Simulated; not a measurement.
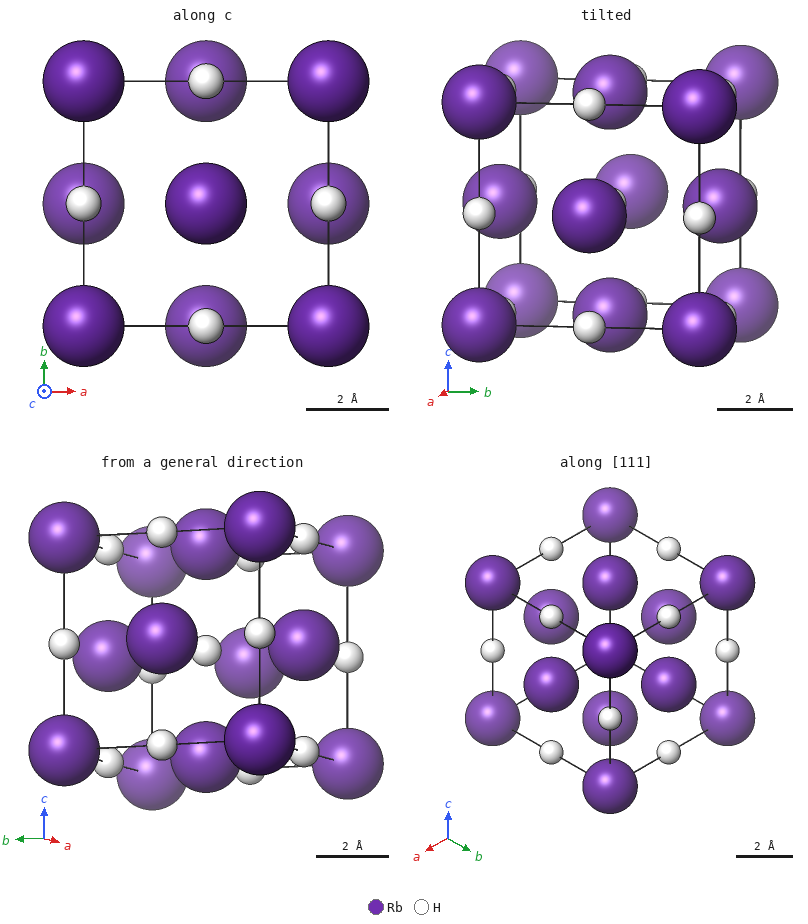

View along the c axis, slightly off an axis, from a general direction and along [111], drawn as a spheres-only model. Lines trace the edges of the conventional unit cell.

Edges and angles: a = 6.037 Å, b = 6.037 Å, c = 6.037 Å, α = 90.00°, β = 90.00°, γ = 90.00°.

Count the atoms and give the formula.

RbH. The cell holds 4 Rb, 4 H, counting shared atoms by their share.

To which lattice type does it belong?

Face-centred cubic.

Which prototype does it follow?

Rock salt (NaCl type).

It goes back to a structure as deposited in the Crystallography Open Database. Earlier steps of the study may have refined or changed the cell and positions. The program was used for an electronic-structure calculation on it.

Time and hardware: the PBE single point behind this (2 atoms in its input) took 1.6 s on 4 threads of Intel Xeon at 2.5 GHz (Skylake/Cascade Lake), with a peak memory of 0.33 GiB. The host was shared, and the program was a development build.
